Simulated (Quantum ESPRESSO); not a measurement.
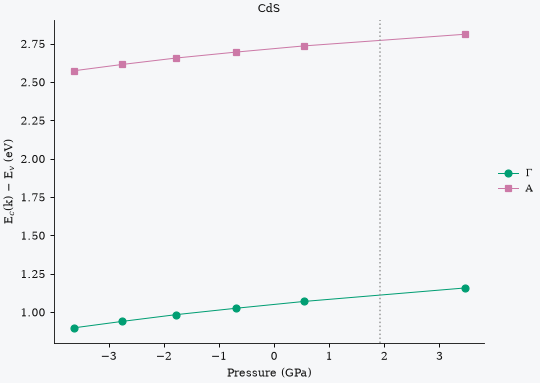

Lowest conduction level at each named k point, counted from the valence-band top at Γ. One run is left out (dotted line).

System: wurtzite CdS, space group P6_3mc (No. 186), 4 atoms in the cell. The cell is scaled at fixed shape and fractional positions. At 25.12 Å³/atom, a = 4.150 Å, c = 6.737 Å (hexagonal axes). Method: PBEsol, GBRV 1.5 PBEsol, no spin polarisation, no spin-orbit coupling, 7×7×4 k mesh, 612 eV cutoff (Quantum ESPRESSO 7.5).

```
pressure  Γ (eV)  A (eV)  volume (Å³/atom)
−3.6 GPa    0.90    2.57             26.63
−2.8 GPa    0.94    2.61             26.13
−1.8 GPa    0.98    2.66             25.62
−0.7 GPa    1.03    2.70             25.12
 0.5 GPa    1.07    2.73             24.62
 3.5 GPa    1.16    2.81             23.61
```

Estimate the values at 1.9 GPa.

Answer. Fits through the other points give 1.11 eV at Γ (a straight line) and 2.78 eV at A (a parabola). The run itself gives 1.11 and 2.77 eV, within 0.01 eV of the estimates.

LDA, GGA and most meta-GGA functionals understate gaps.

Timing: 7 timed runs behind this (PBEsol single point; inputs of 4 atoms) needed 25 to 40 s of wall time each (median 30 s), on 2 MPI ranks of AMD EPYC 7R43 (Zen 3). The hosts were shared, so the times are rough.
